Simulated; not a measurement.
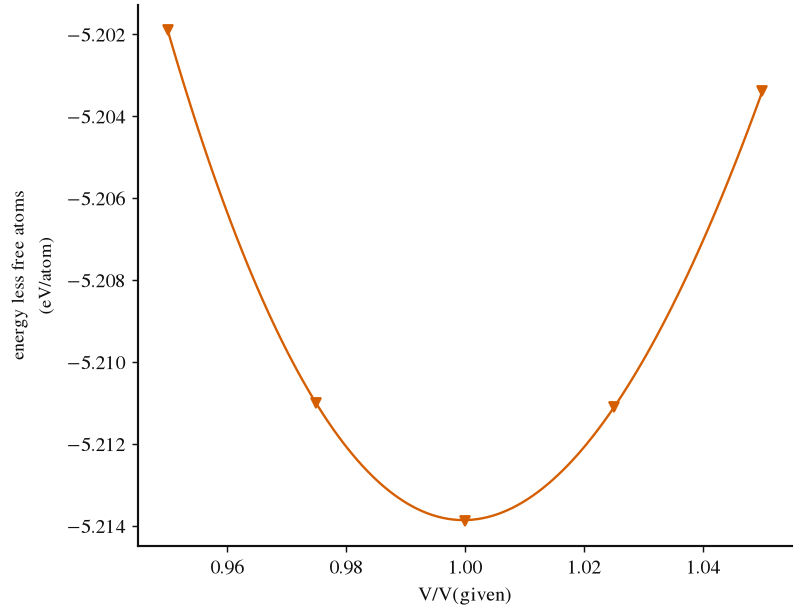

Plotted: energy less free atoms against V/V(given).

Computed with an electronic-structure code: periodic Kohn-Sham DFT of a crystal at fixed atoms, scaled to the stated factor times the given cell; pressure positive in compression, energy less spherical unpolarised free atoms. Level: PBE.

For which of these solids was it computed?
A. ZrSe₂, P-3m1 (No. 164), 28.3 Å³/atom
B. TaC, Fm-3m (No. 225), 11.0 Å³/atom
C. N, Fd-3m (No. 227), 9.2 Å³/atom

Answer. C, N: energy less free atoms from −5.2139 eV/atom to −5.2019 eV/atom, V0 9.154 Å³/atom, B0 157 GPa. The others give: ZrSe₂, energy less free atoms from −6.1206 eV/atom to −6.0983 eV/atom; TaC, energy less free atoms from −10.0793 eV/atom to −10.0136 eV/atom, V0 11.21 Å³/atom, B0 321 GPa.

For TaC, limits of the calculation: no spin-orbit coupling on heavy atoms.

For ZrSe₂, limits of the calculation: small gap, it may come from the mesh; the atomic fractions, and in a volume scan the shape, are frozen while scaling, which makes layered, chain and framework solids too stiff.

Time and hardware: 14 timed runs behind this (inputs of 2 to 3 atoms) took 7 s to 2.3 min of wall time each (median 31 s), on one thread of various AMD EPYC, Arm Neoverse and Intel Xeon processors. The hosts were shared, and the program was a development build.
